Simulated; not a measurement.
## Electronic structure of Na$_{2}$Te in real space

```xyz
6
Lattice="-7.0730 3.5919 -3.5919 0.0000 -3.8843 -3.8843 -0.2926 -3.8844 3.8844" Properties=species:S:1:pos:R:3 pbc="T T T"
Na   -1.9855   -5.8009   -1.9516
Na   -5.5220   -2.0628   -1.8054
Na   -5.3801   -2.2441   -5.5084
Na   -1.8436   -2.0979   -1.7703
Te   -3.5365   -0.1622   -3.7541
Te    0.0000   -0.0160   -0.0160
```

Space group C2; changed on purpose from its base cell (strained and moved within a subgroup); computed pressure about −2 GPa in this cell.

These are results of an electronic-structure code, DFT PBEsol, scalar-relativistic, plane waves, PAW, not measurements.

Core electrons are frozen (PAW), and the valence fields are smoothed inside the atomic spheres.

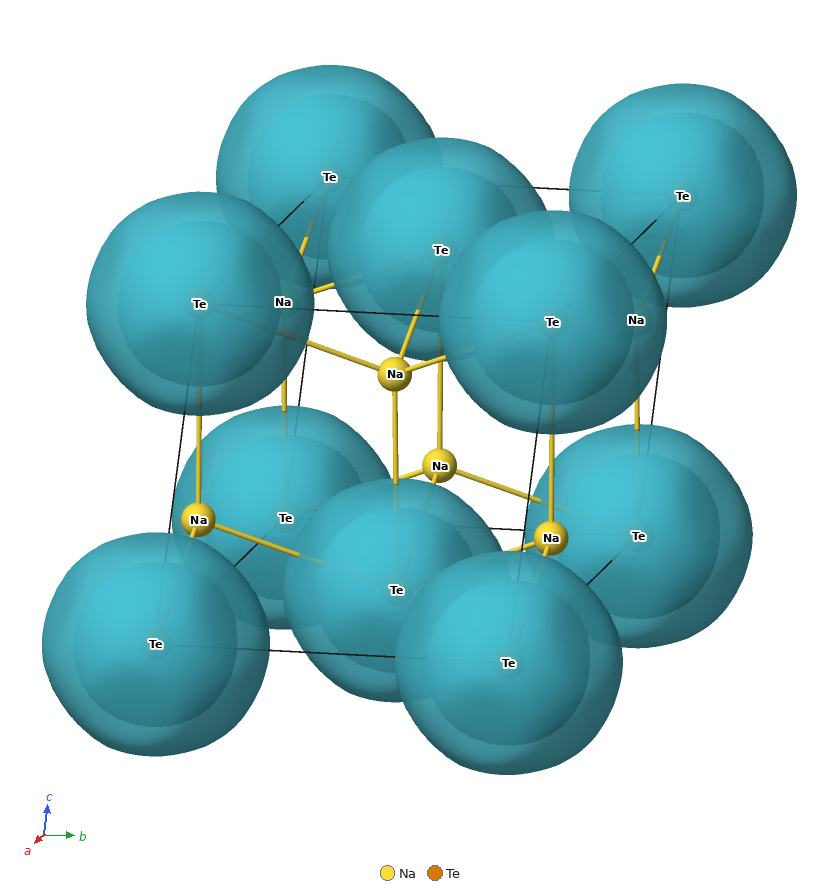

Figure 1. Isosurface of the electron localisation function at 0.7 (cyan), seen slightly off an axis. Core shells and regions of very low density are left out. Sticks mark near contacts.

> Where are the electrons localised?

At this value the surface marks out two regions wrapped around Te (the valence shell of each), counted in one cell of 6 atoms. Any copies at cell faces, edges or corners count once. Along the contacts the grid gives the following. Na–Te (3.25 Å): the ELF peaks at about 0.80 in the valence shell of Te, 1.4 Å from its nucleus, and is about 0.70 at the midpoint. Na–Te (3.29 Å): the ELF peaks at about 0.75 in the valence shell of Te, 1.4 Å from its nucleus, and is about 0.70 at the midpoint.

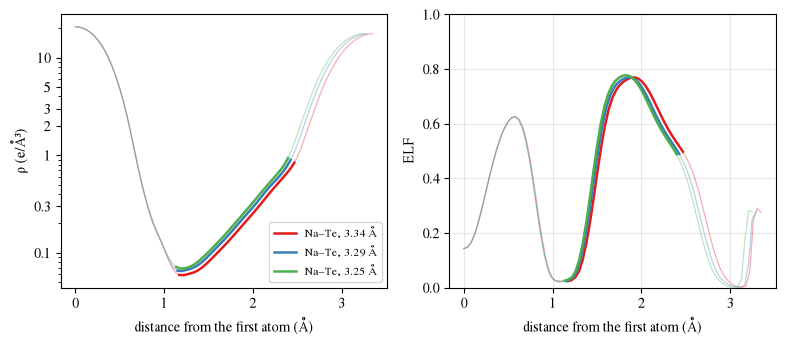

Figure 2. Valence electron density and electron localisation function along straight lines between neighbouring atoms. Thin, pale parts lie inside the atomic spheres.

> What can be read from the curves?

Na–Te (3.34 Å): ρ at the midpoint is about 0.12 e/Å³, with its minimum of 0.06 e/Å³ about 1.2 Å from Na; the ELF peaks at about 0.75 in the valence shell of Te, 1.4 Å from its nucleus, and is about 0.70 at the midpoint.
Na–Te (3.29 Å): the density is about 0.13 e/Å³ at the midpoint, with its minimum of 0.07 e/Å³ about 1.2 Å from Na; the ELF peaks at about 0.75 in the valence shell of Te, 1.4 Å from its nucleus, and is about 0.70 at the midpoint.
Na–Te (3.25 Å): ρ is about 0.13 e/Å³ halfway, with its minimum of 0.07 e/Å³ about 1.2 Å from Na; the ELF peaks at about 0.80 in the valence shell of Te, 1.4 Å from its nucleus, and is about 0.70 at the midpoint.

> Does the calculation give a band gap?

It is gapped, with a Kohn–Sham gap of 1.4 eV on the k-point mesh, an upper bound to the gap of this method.

Run time: the PBEsol single point behind this (3 atoms in its input) needed 18 s of wall time on one thread (processor not recorded). The command was `dft run input.yaml --threads 1 --pin off --max-ram 1331MiB --backend cpu --events-out ev --progress --plain --runs-dir out`. The program was a development build.
